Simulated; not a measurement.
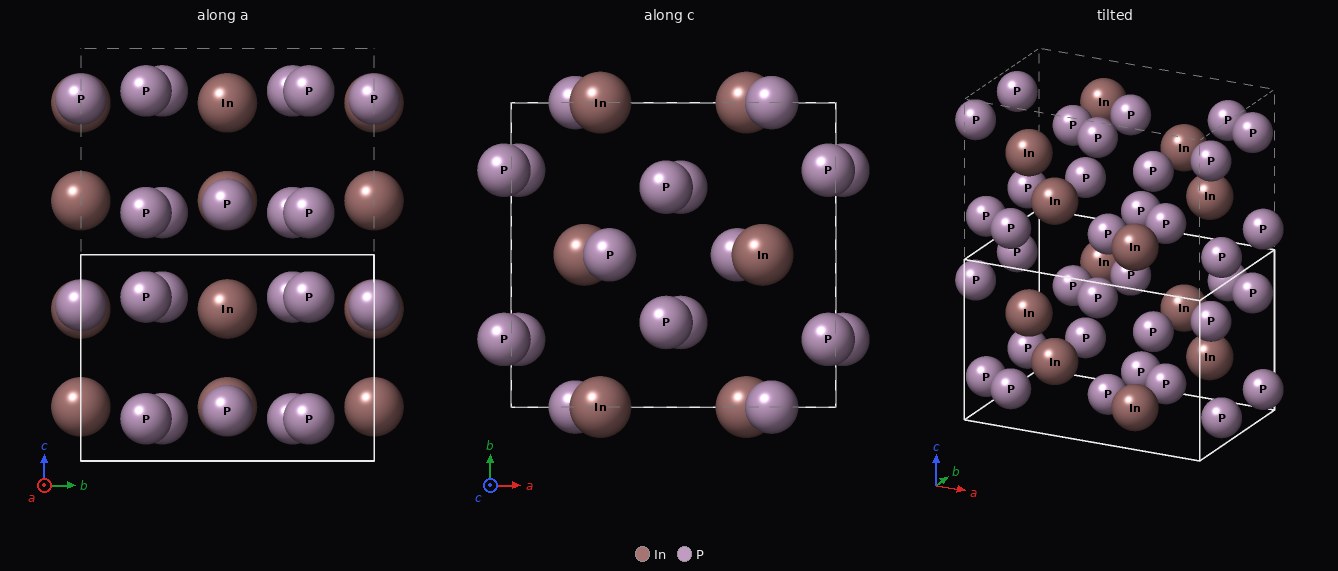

Shown here is a spheres-only view of the crystal, taken along the a axis, along the c axis and slightly off an axis. The solid frame is a single conventional unit cell within a 1×1×2 block. Cell: a = 8.165 Å, b = 7.633 Å, c = 5.391 Å, α = 90.00°, β = 95.39°, γ = 90.00°.

It has the composition InP3. The structure has C2/m (No. 12) symmetry and a base-centred monoclinic lattice. Content of the cell: 4 In, 12 P (Z = 4). Each In atom has six P at about 2.7 to 3.0 Å around it. About every P there are two In and two P (about 2.7 to 3.0 Å to In, 2.2 Å to P).

The cell started as a structure based on an entry of the Crystallography Open Database. It was relaxed with DFT r2SCAN, scalar-relativistic, plane waves, PAW under a constraint or pressure on the cell, so some stress remains.

Time and hardware: the r2SCAN cell relaxation behind this (8 atoms in its input) took 2.2 min of wall time on 2 threads of Intel Xeon Platinum 8488C (Sapphire Rapids), with a peak memory of 1.1 GiB. The host was shared, so the time is rough. The program was a development build.
